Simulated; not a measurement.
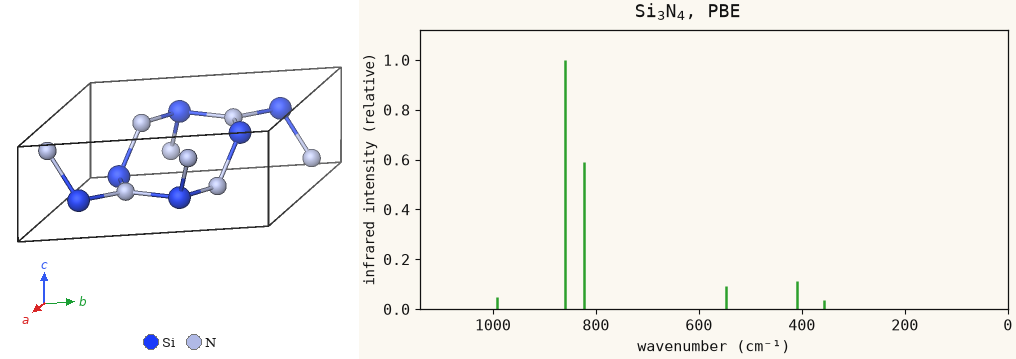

The figure shows the infrared spectrum of the zone-centre phonons for Si₃N₄, space group P6_3/m (No. 176). The spectrum is scaled to its strongest line. These are zero-field (TO) frequencies; inactive modes don't show. The conventional cell is drawn beside the plot.

The given structure:
```
Si N
1.0
     7.66356    0.00000    0.00000
    -3.83178    6.63684    0.00000
     0.00000    0.00000    2.92652
Si N
6 8
Direct
  0.76891 0.17501 0.32563
  0.59390 0.76891 0.82563
  0.82499 0.59390 0.32563
  0.23109 0.82499 0.82563
  0.40610 0.23109 0.32563
  0.17501 0.40610 0.82563
  0.03083 0.33000 0.32563
  0.70083 0.03083 0.82563
  0.67000 0.70083 0.32563
  0.96917 0.67000 0.82563
  0.29917 0.96917 0.32563
  0.33000 0.29917 0.82563
  0.33333 0.66667 0.82563
  0.66667 0.33333 0.32563
```

How it was computed, with an electronic-structure code: infrared-active and silent optical phonons at the zone centre of an insulator with atoms at rest in the given cell, intensity summed over the level, zero macroscopic field, imaginary frequencies are negative; PAW. Level: PBE, no spin polarisation.

```json
{"setting": "wave cutoff", "value": "420 eV"}
{"setting": "k mesh", "value": "6×6×8"}
{"setting": "occupations", "value": "fixed"}
{"setting": "pressure", "value": "0 GPa"}
```

Which are the strongest infrared lines?

Answer. The strongest infrared line is at 859.6 cm⁻¹, followed by 822.5 (59 % of it), 408.6 (11 % of it) and 547.7 (9 % of it).

Keep in mind: structure snapped to symmetry; symmetry narrowed by fft grid.

The computed values:

| frequency (cm⁻¹) | degeneracy | infrared ((D/Å)²/amu) |
| --- | --- | --- |
| 176.6 | 2 | 0 |
| 198.0 | 1 | 0 |
| 218.8 | 2 | 0 |
| 240.8 | 1 | 0 |
| 262.7 | 1 | 0 |
| 296.6 | 2 | 0 |
| 356.1 | 1 | 8.37 |
| 393.0 | 1 | 0 |
| 408.6 | 2 | 26.1 |
| 429.6 | 2 | 0 |
| 440.4 | 1 | 0 |
| 538.1 | 1 | 0 |
| 547.7 | 2 | 21.9 |
| 594.5 | 2 | 0 |
| 629.9 | 1 | 0 |
| 701.6 | 1 | 0 |
| 822.5 | 1 | 137 |
| 831.8 | 2 | 0 |
| 835.2 | 2 | 0 |
| 849.1 | 1 | 0 |
| 859.6 | 2 | 233 |
| 891.9 | 2 | 0 |
| 904.7 | 1 | 0 |
| 992.8 | 2 | 11.5 |
| 1005.8 | 2 | 0 |
| 1026.8 | 1 | 0 |

The PBE phonon run behind this took 2.1 min of wall time on 4 threads of AMD EPYC 9R45 (Zen 5), with a peak memory of 4.1 GiB. Command: `dft run input.yaml --threads 4 --pin off --max-ram 12288MiB --backend cpu --events-out ev --progress --plain --runs-dir out`. The host was shared with other jobs. The program was a development build.
